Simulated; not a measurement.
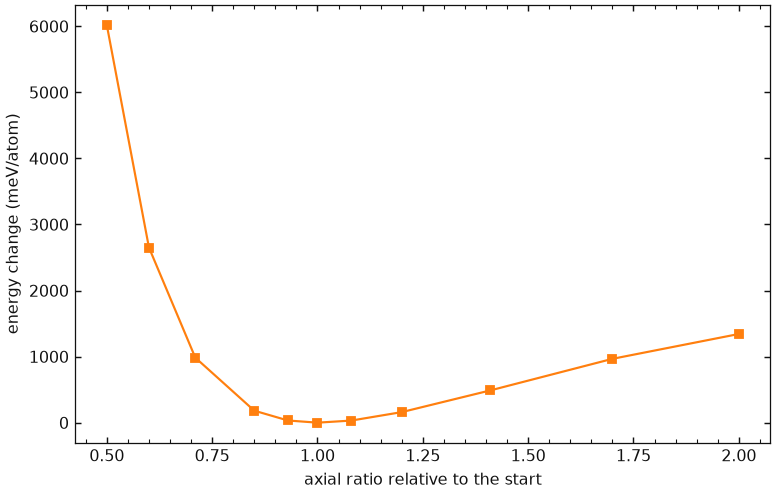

The figure shows the energy change against relative axial ratio.

How it was computed, with an electronic-structure code: deformation of a crystal at fixed volume, lengths along the axis scaled against those across it, fractional coordinates fixed, by plane-wave density functional theory with PAW datasets, free energies less that of the undisturbed cell, pressure positive in compression; scalar-relativistic. Level: PBE, no spin polarisation.

> For which of these solids was it computed?
A. ZrB, Fm-3m (No. 225), 12.6 Å³/atom, path tetragonal
B. CdS, F-43m (No. 216), 24.6 Å³/atom, path trigonal
C. KCl, Fm-3m (No. 225), 31.4 Å³/atom, path tetragonal

B, CdS: energy change from 0 meV/atom to 6018 meV/atom. The others give: ZrB, energy change from 0 meV/atom to 2343 meV/atom; KCl, energy change from 0 meV/atom to 987 meV/atom.

For CdS, limits of the calculation: atoms far too close at some points of the scan; gap closes along the scan on a mesh chosen for the insulator; reference crystal is not relaxed.

For KCl, limits of the calculation: reference crystal is not relaxed.

For ZrB, limits of the calculation: atoms far too close at some points of the scan; reference crystal is not relaxed.

Timing: 37 of the runs behind this (PBE single point; inputs of 2 atoms) took 1.7 to 15 s of wall time each (median 7.5 s), on one thread of Arm Neoverse V1 or Arm Neoverse V2. Launch command: `dft run input.yaml --threads 1 --pin off --max-ram 2560MiB --backend cpu --events-out ev --progress --plain --runs-dir out`. The hosts were shared with other jobs. The program was a development build.
